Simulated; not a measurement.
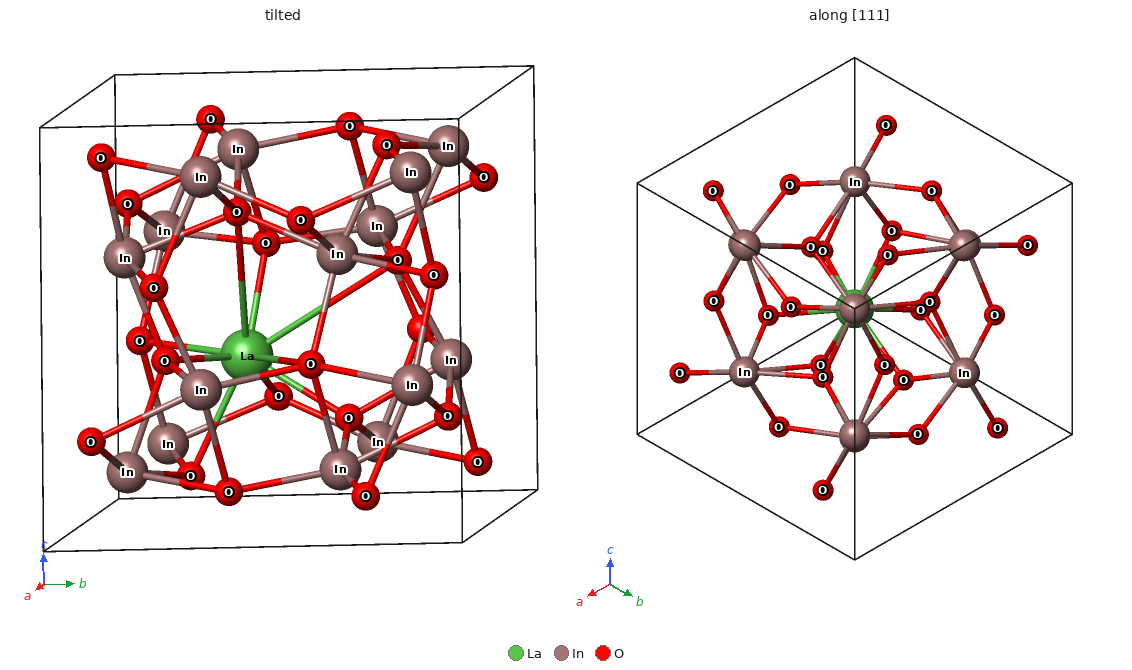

The structure above is drawn in ball-and-stick style and viewed slightly off an axis and along [111]. The edges of the simulation cell are marked. Cell: a = 7.971 Å, b = 7.971 Å, c = 7.971 Å, α = 87.00°, β = 87.00°, γ = 87.00°.

The stoichiometry is LaIn15O24. The symmetry is that of R3 (No. 146), on a rhombohedral (trigonal R) lattice. Content of the cell: 1 La, 15 In, 24 O (Z = 1).

The initial geometry was a structure as deposited in the Crystallography Open Database, repeated into a supercell with a point defect put in. The atoms were relaxed in a fixed cell with DFT, PBE, plane-wave PAW, scalar-relativistic.

At this level of theory the cell isn't at rest (compressed, at 12 GPa), so its distances can differ from those at equilibrium, the more so the softer the solid.

Run time: the run behind this (40 atoms in its input) took 12 min on one thread of Intel Xeon Platinum 8259CL (Skylake/Cascade Lake), with a peak memory of 1.4 GiB. The host was shared, so the time is rough. The program was a development build.
